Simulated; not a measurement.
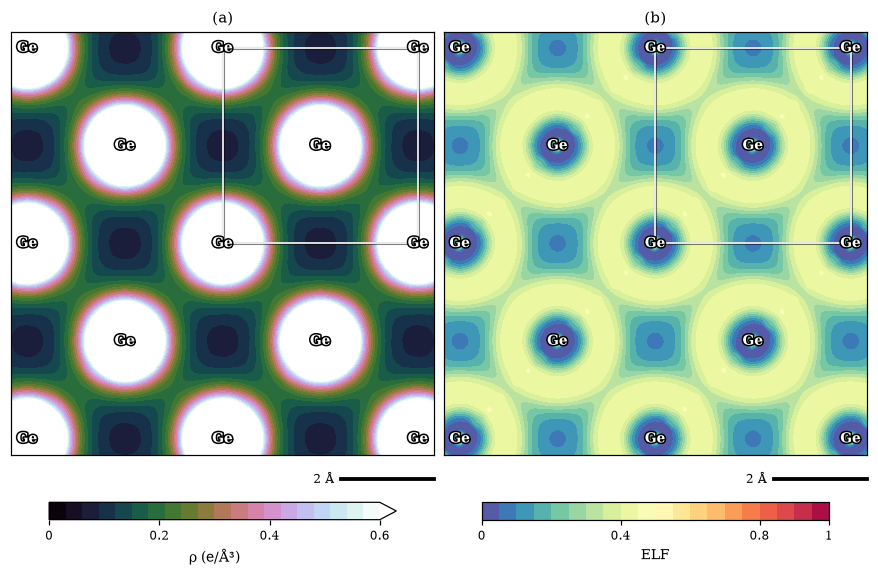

The picture shows: Ge. (a) valence charge density (pseudo); (b) ELF on the (100) plane of the conventional cell.

Space group Fm-3m; a cell that goes back to a database of computed crystals (as listed there, or changed since), not necessarily the ambient phase.

Computed with DFT LDA, scalar-relativistic, plane waves, PAW.

Core electrons are frozen (PAW), and the valence fields are smoothed inside the atomic spheres.

Input

```
crystal:
  lattice:
    - [0.0, 2.098360525, 2.098360525]
    - [2.098360525, 0.0, 2.098360525]
    - [2.098360525, 2.098360525, 0.0]
  atoms:
    - { symbol: Ge, position: [0.0, 0.0, 0.0] }
basis:
  ecutwfc: 420
kpoints:
  mp_grid: { grid: [20, 20, 20] }
hamiltonian:
  xc: lda
scf:
  occupations: { method: gaussian, width: 0.15 }
output:
  forces: true
  stress: true
  eigenvalues: true
  write_density: true
  write_potential: true
  elf: true
  volumetric_format: npy
```

Launched as:

```sh
dft run input.yaml --threads 1 --pin off --max-ram 1228MiB --backend cpu --events-out ev --progress --plain --runs-dir out
```

Below, planes, directions and counts refer to the conventional cell (a = 4.20 Å, b = 4.20 Å, c = 4.20 Å, α = 90.00°, β = 90.00°, γ = 90.00°).

Read the bonding off the picture.

- The section cuts through Ge sites.
- Ge–Ge (2.97 Å): the density is about 0.2 e/Å³ at the midpoint; the ELF is about 0.30 at the midpoint.
- Between the atoms the lowest density in this plane is 0.08 e/Å³.

Does the calculation give a band gap?

It is metallic or semimetallic at this level of theory: no gap opens.

Timing: the LDA single point behind this took 5.1 s on one thread (processor not recorded). The program was a development build.
